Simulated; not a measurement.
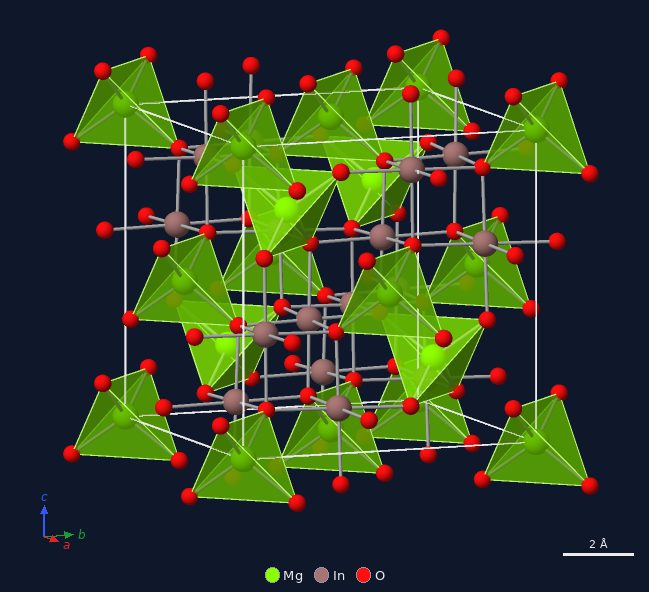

Polyhedral representation of a periodic structure, projected slightly off an axis. Atoms at the boundary of the conventional unit cell (the box) are drawn once for each face, edge or corner they touch. Some atoms of the next cells are drawn as well.

MgIn$_{2}$O$_{4}$, spinel, space group Fd-3m (No. 227), a = 9.050 Å, b = 9.050 Å, c = 9.050 Å, α = 90.00°, β = 90.00°, γ = 90.00°. The structure was taken from a structure listed in the Materials Project. Earlier steps of the study may have refined or changed the cell and positions. It went into a calculation with the program.

This one geometry was computed with an electronic-structure code (DFT, plane waves, PAW) at three levels of theory: PBEsol, PBE and r2SCAN.

### Which level gives the highest pressure at this volume, and what does that say about its equilibrium volume?

Highest: PBE (0.0 GPa), which points to the largest equilibrium volume. Lowest, with the smallest volume: r2SCAN (-5.4 GPa). Levels within 0.5 GPa of each other can't be told apart.

### How does the band gap change with the level of theory?

PBEsol: a gap of 1.75 eV, direct; PBE: a gap of 1.85 eV, direct; r2SCAN: a gap of 2.40 eV, direct.

### Collect the results in a table.

| level | cutoff (eV) | k-mesh of the run's cell | gap (eV) | pressure (GPa) |
| --- | --- | --- | --- | --- |
| PBEsol | 420 | 6×6×6 | 1.75 | -4.9 |
| PBE | 420 | 6×6×6 | 1.85 | 0.0 |
| r2SCAN | 500 | 6×6×6 | 2.40 | -5.4 |

Gaps are taken on the k-mesh, the band path or extra points of each run.

Wall-clock times with 14 atoms in the input: PBEsol single point, 32 s; PBE single point, 34 s; r2SCAN single point, 53 s. They ran on 4 threads of AMD EPYC (Zen 3). Launch command: `dft run input.yaml --threads 4 --pin off --max-ram 10240MiB --backend cpu --events-out ev --progress --plain --runs-dir out`. This isn't a like-for-like benchmark. The hosts were shared, so the times are rough. The program was a development build.
